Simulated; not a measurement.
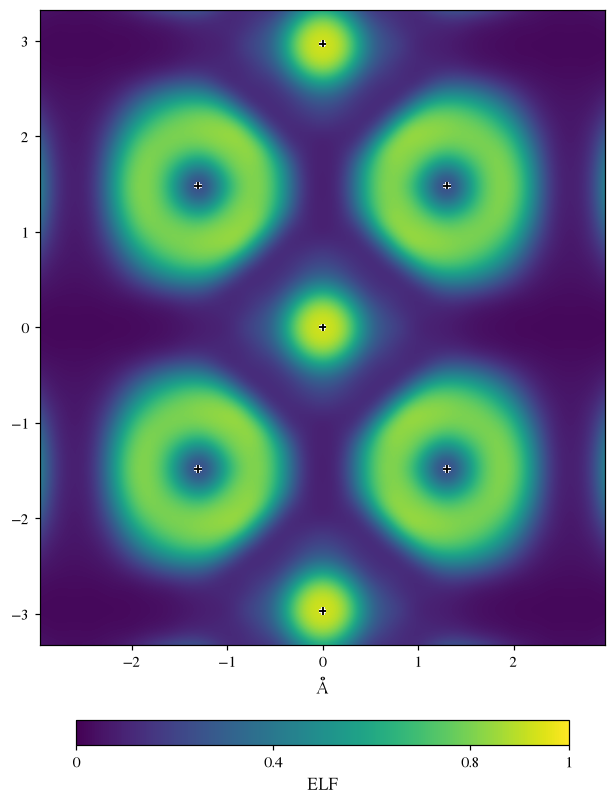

The ELF on a plane through atoms (crosses mark nuclei in the plane).

Method: Kohn-Sham DFT of a periodic cell, PBEsol, built-in PAW.

Candidates:
A. Ta, a = 2.79 Å, b = 2.79 Å, c = 4.95 Å, α = 90.00°, β = 90.00°, γ = 120.00°. Space group P6₃/mmc; a cell that goes back to a database of computed crystals (as listed there, or changed since), not necessarily the ambient phase; computed pressure about 20 GPa in this cell.
B. CuPd, a = 3.03 Å, b = 4.39 Å, c = 4.19 Å, α = 90.00°, β = 90.00°, γ = 90.00°. Space group Cmmm; a cell that goes back to a database of computed crystals (as listed there, or changed since), not necessarily the ambient phase; computed pressure about −8 GPa in this cell.
C. CuO, a = 4.03 Å, b = 4.36 Å, c = 5.22 Å, α = 90.00°, β = 90.00°, γ = 90.00°. Space group Cccm; a cell that goes back to a database of computed crystals (as listed there, or changed since), not necessarily the ambient phase; computed pressure about −11 GPa in this cell.

Q: Which candidate gave the map?

A: Candidate C: CuO on the (110) plane of the conventional cell, which holds Cu and O. Cu–O (1.98 Å): the ELF peaks at about 0.85 in the valence shell of O, 0.6 Å from its nucleus, and is about 0.20 at the midpoint: no localised pair shows between them.

Wall-clock times: PBEsol single point (2 runs, 2 to 4 atoms), 3.8 to 5.3 s each on one thread of Intel Xeon at 2.3 GHz; PBEsol cell relaxation (2 atoms), 5.4 s on 2 threads of AMD EPYC 7R13 (Zen 3). The times give a sense of scale, and aren't a controlled comparison. The hosts were shared, and the program was a development build.
